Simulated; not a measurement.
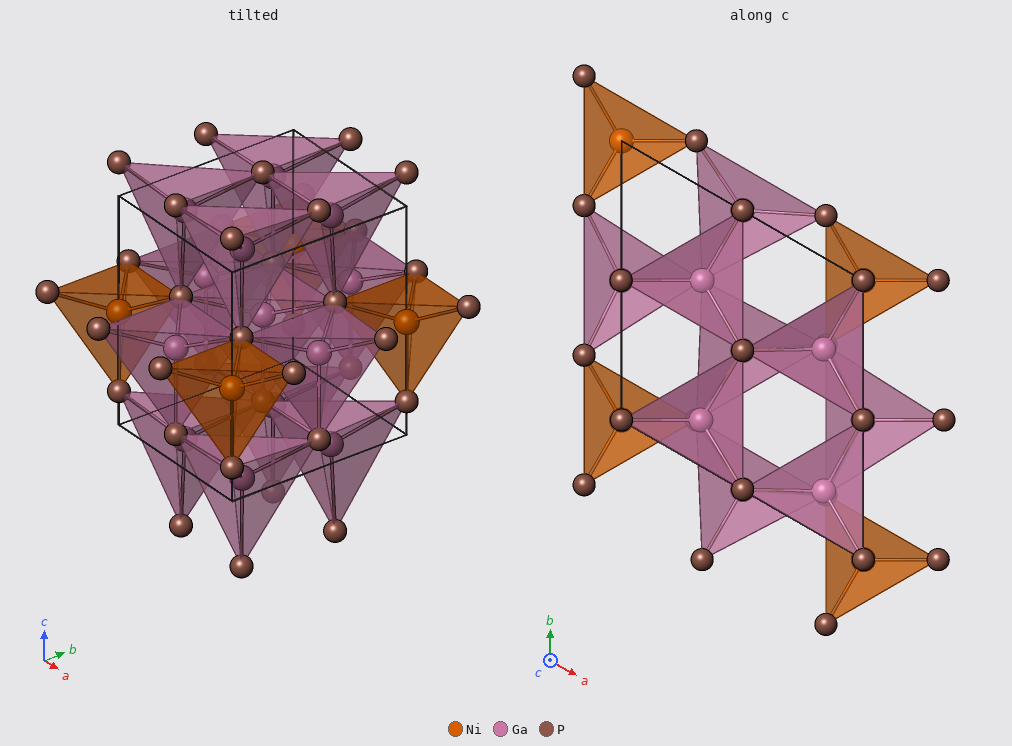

Figure: polyhedral view slightly off an axis and along the c axis. The conventional unit cell is drawn as a box. Some atoms of the next cells are drawn as well.

The box has a = 7.76 Å, b = 7.76 Å, c = 6.39 Å, α = 90.00°, β = 90.00°, γ = 120.00°.

The composition is Ga₇NiP₈.

Give the space group.

P3m1 (No. 156).

What are the neighbours of Ni?

Four P in a tetrahedral arrangement at about 2.2 Å.

What lies around Ga?

Four P in a tetrahedral arrangement at about 2.4 Å.

In how many dimensions do the bonds extend?

The bonds build a three-dimensional framework.

How are the polyhedra built and linked?

The polyhedra are GaP4 tetrahedra and NiP4 tetrahedra; they share corners.

Origin of the cell: a structure listed in the Materials Project, repeated into a supercell with a point defect put in. The atoms were relaxed in a fixed cell with DFT PBE, scalar-relativistic, plane waves, PAW.

A run of the PBE relaxation behind this (16 atoms in its input) took 47 s on 4 threads of Arm Neoverse V1, with a peak memory of 1 GiB. The host was shared with other jobs. The program was a development build.
